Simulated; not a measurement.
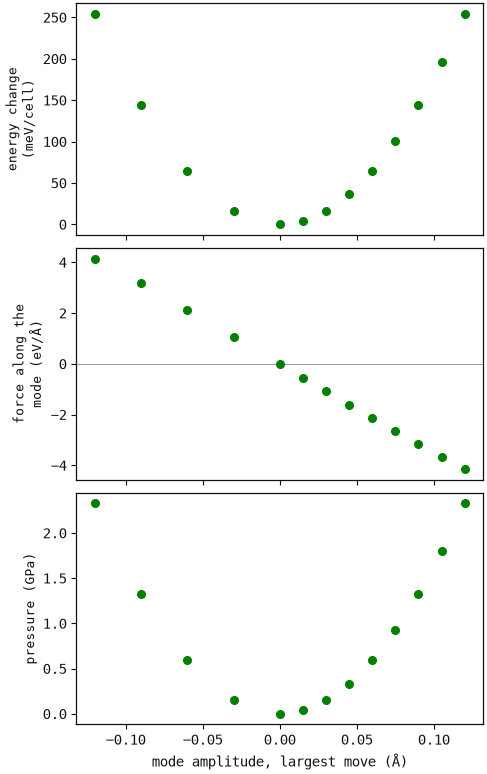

Plotted: energy change, force along the mode and pressure against mode amplitude for BP, space group F-43m (No. 216).

The given structure:
```
CELL_PARAMETERS angstrom
0.00000 2.26827 2.26827
2.26827 0.00000 2.26827
2.26827 2.26827 0.00000
ATOMIC_POSITIONS crystal
B 0.00000 0.00000 0.00000
P 0.75000 0.75000 0.75000
```

Displacement pattern for amplitude 1 (x, y, z for each atom, in the order of the cell):
```tsv
atom	x	y	z
B1	1.00	0.00	0.00
P2	-0.35	0.00	0.00
```

Computed with an electronic-structure code: a normal mode of the cell frozen into a crystal at growing amplitude, by plane-wave density functional theory with PAW datasets, free energies less that of the undisturbed cell, pressure positive in compression; scalar-relativistic. Level: r2SCAN, no spin polarisation.

| setting | value |
| --- | --- |
| wave cutoff | 500 eV |
| k mesh | 10×10×10 |
| occupations | Gaussian |
| smearing width | 0.05 eV |
| k shift | (0, 0, 0) (mesh steps) |
| start | relaxed |

The points at mode amplitude −0.09, −0.03, 0.06 and 0.12 follow from computed ones by symmetry.

> Is the given structure stable along this path?

Yes: the energy rises on both sides of the starting structure, which is therefore a minimum along this path.

> Read off the course of the force along the mode.

It falls from 4.15 eV/Å at mode amplitude −0.120 Å to −4.15 eV/Å at 0.120 Å, and changes sign near 0.000 Å.

> What does the pressure do across the range?

It goes from 2.328 GPa at mode amplitude −0.120 Å to 2.328 GPa at 0.120 Å, not monotonically, with a low of 0.000 GPa at 0.000 Å.

Keep in mind: gap closes along the scan on a mesh chosen for the insulator.

Timing: 9 of the runs behind this (r2SCAN single point; inputs of 2 atoms) took 1.6 to 4.8 s of wall time each (median 3.5 s), on 2 threads of Arm Neoverse V2. Launch command: `dft run input.yaml --threads 2 --pin off --max-ram 5120MiB --backend cpu --events-out ev --progress --plain --runs-dir out`. The hosts were shared, so the times are rough. The program was a development build.
